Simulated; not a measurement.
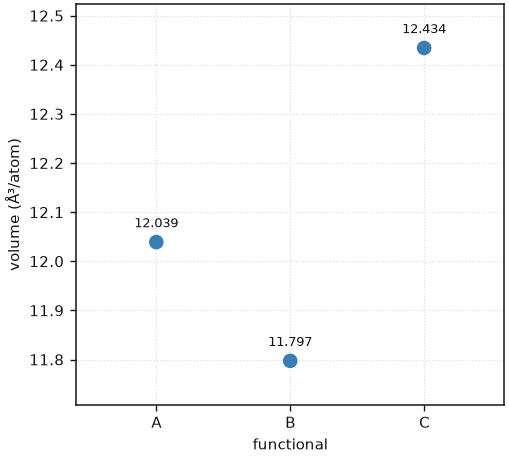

The picture above shows the volume by functional for MnNi, space group Pm-3m (No. 221). The labels are replaced by letters. In alphabetical order the cases are: PBE; PBE+D3(BJ); PBEsol.

Cell as given: a = 2.980 Å, b = 2.980 Å, c = 2.980 Å, α = 90.00°, β = 90.00°, γ = 90.00°; 2 atoms.

Computed with an electronic-structure code: volume and cell lengths of one structure relaxed by several density functionals; plane waves with PAW datasets, Γ-centred k mesh. All runs: collinear spin. The state reached is ferromagnetic.

occupations Gaussian; smearing width 0.1 eV.

The space group named is that of the starting cell.

> Which letter stands for which functional?

A: PBE+D3(BJ) (12.0 Å³/atom); B: PBEsol (11.8 Å³/atom); C: PBE (12.4 Å³/atom).

Run times: 3 of the runs behind this (inputs of 2 atoms) needed 45 to 49 s of wall time each, on one thread (processor not recorded). The program was a development build.
